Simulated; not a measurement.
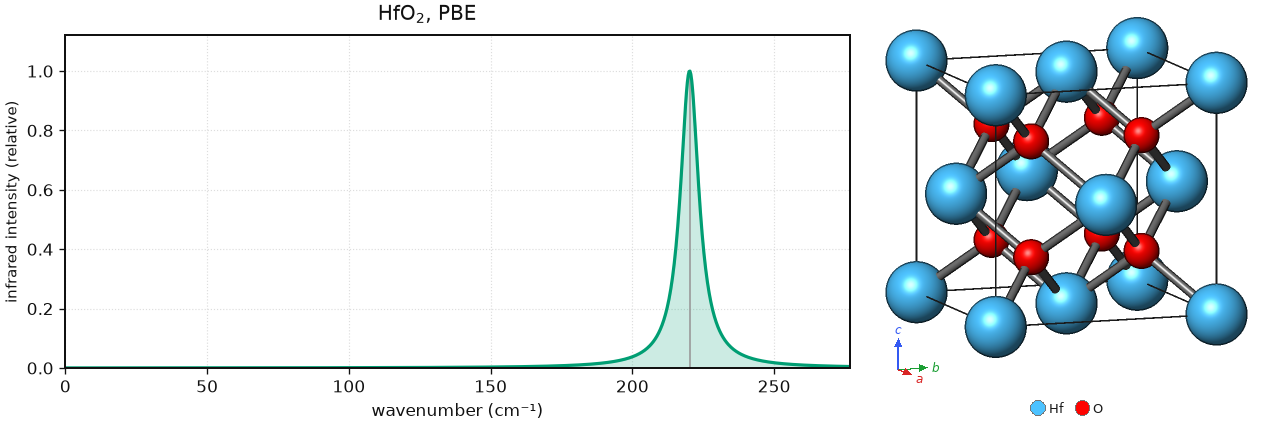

Infrared spectrum of the zone-centre phonons for HfO₂, space group Fm-3m (No. 225). Lines are broadened by Lorentzians of 8 cm⁻¹ full width; the spectrum is scaled to its strongest line. These are zero-field (TO) frequencies; inactive modes don't show. The conventional cell is drawn beside the plot.

The strongest infrared line is at 220.2 cm⁻¹, the only infrared-active level.

How it was computed, with an electronic-structure code: infrared-active and silent optical phonons at the zone centre of an insulator with atoms at rest in the given cell, intensity summed over the level, zero macroscopic field, imaginary frequencies are negative; PAW. Level: PBE, no spin polarisation.

- wave cutoff: 420 eV
- k mesh: 8×8×8
- occupations: fixed
- pressure: 1 GPa

The given structure:
```yaml
crystal:
  lattice:
    - [0.00000, 2.54537, 2.54537]
    - [2.54537, 0.00000, 2.54537]
    - [2.54537, 2.54537, 0.00000]
  atoms:
    - { symbol: Hf, position: [0.00000, 0.00000, 0.00000] }
    - { symbol: O, position: [0.25000, 0.25000, 0.25000] }
    - { symbol: O, position: [0.75000, 0.75000, 0.75000] }
```

The PBE phonon run behind this needed 1.7 min of wall time on one thread of Intel Xeon at 2.5 GHz (Skylake/Cascade Lake), with a peak memory of 0.62 GiB. Command: `dft run input.yaml --threads 1 --pin off --max-ram 3072MiB --backend cpu --events-out ev --progress --plain --runs-dir out`. The host was shared, and the program was a development build.
